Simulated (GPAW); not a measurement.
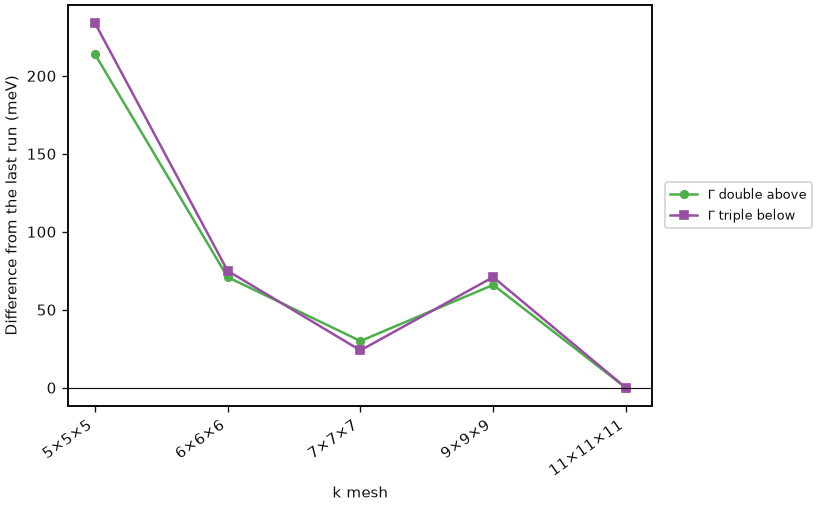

Levels of CsCl-type ScCu, space group Pm-3m, 2 atoms in the cell (cubic a = 3.256 Å), a metal, as the k mesh is raised at fixed smearing. Each is counted from the Fermi level of its run and named by k point, degeneracy (spin aside) and its side in the last run. Method: LDA, the program's PAW data sets (release 1.2.1) made for this functional, no spin polarisation, no spin-orbit coupling, 600 eV cutoff, Fermi-Dirac smearing of 0.05 eV (GPAW 26.7.0).

**How do these levels converge with the mesh?**

They move together: their mean lies up to 224 meV from that of the last run, and each level follows the mean within 10 meV. So it is mostly the Fermi level that moves: it is fixed by counting states on the mesh. The last step, from 9×9×9 to 11×11×11, still moves them by up to 71 meV.

| k mesh | Γ double above (eV) | Γ triple below (eV) |
| --- | --- | --- |
| 5×5×5 | 0.704 | −2.781 |
| 6×6×6 | 0.561 | −2.940 |
| 7×7×7 | 0.520 | −2.991 |
| 9×9×9 | 0.556 | −2.944 |
| 11×11×11 | 0.490 | −3.015 |

Cost: 5 timed runs behind this needed 7.8 to 32 s of wall time each (median 13 s), on one thread of Arm Neoverse V1. The hosts were shared with other jobs.
